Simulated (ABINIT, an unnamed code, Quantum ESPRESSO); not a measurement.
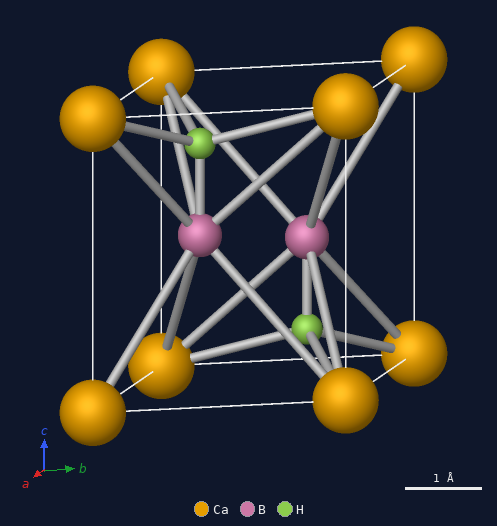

CaB₂H₂, CaAl₂Si₂ type, space group P-3m1 (No. 164), a = 3.477 Å, b = 3.477 Å, c = 3.979 Å, α = 90.00°, β = 90.00°, γ = 120.00°. An orthographic ball-and-stick view of the structure, slightly off an axis. The parallelepiped is the conventional unit cell. The cell is a structure listed in the Materials Project. It needn't be the stable form of this composition.

One fixed geometry in three programs or potential sets. Alike in all runs: functional PBE; k mesh 9 × 9 × 7 on the run's cell of 5 atoms; occupations fermi-dirac, width 0.05 eV; no spin polarisation; no spin-orbit coupling.

| program | gap (eV) | pressure (GPa) |
| --- | --- | --- |
| unnamed code (unnamed-code PAW) | ? | ? |
| ABINIT (JTH PAW PBE v2.0) | 0.19 | -0.5 |
| Quantum ESPRESSO (SSSP 1.3 efficiency) | 0.19 | -0.6 |

What does the unnamed code (unnamed-code PAW) give?

A gap of 0.19 eV and a pressure of -0.4 GPa. The other rows span 0.19 to 0.19 eV and -0.6 to -0.5 GPa.

Is this cell larger or smaller than the equilibrium cell of this functional?

Larger: all pressures given are negative (-0.6 to -0.4 GPa), so its volume would shrink, by the pressure over the bulk modulus to first order.

Gaps are the least found among the computed k-points; where the band edges lie elsewhere, the true gap is smaller, at times by an eV. Plane-wave pressures hold the error of each finite cutoff.

Caveat: semilocal functionals give gaps below the measured ones; gaps of a few tenths of an eV or less are fragile: at this level of theory the bands may already be inverted off the mesh, while measured gaps, where the compound is known, are often wider than semilocal functionals give.

Wall-clock times with 5 atoms in the input: PBE single point in the unnamed code, 4.5 s on 2 threads of Intel Xeon at 2.5 GHz (Skylake/Cascade Lake). Each time covers all that its run computed. The hosts were shared with other jobs. The unnamed code was a development build. The version of Quantum ESPRESSO was 7.5.
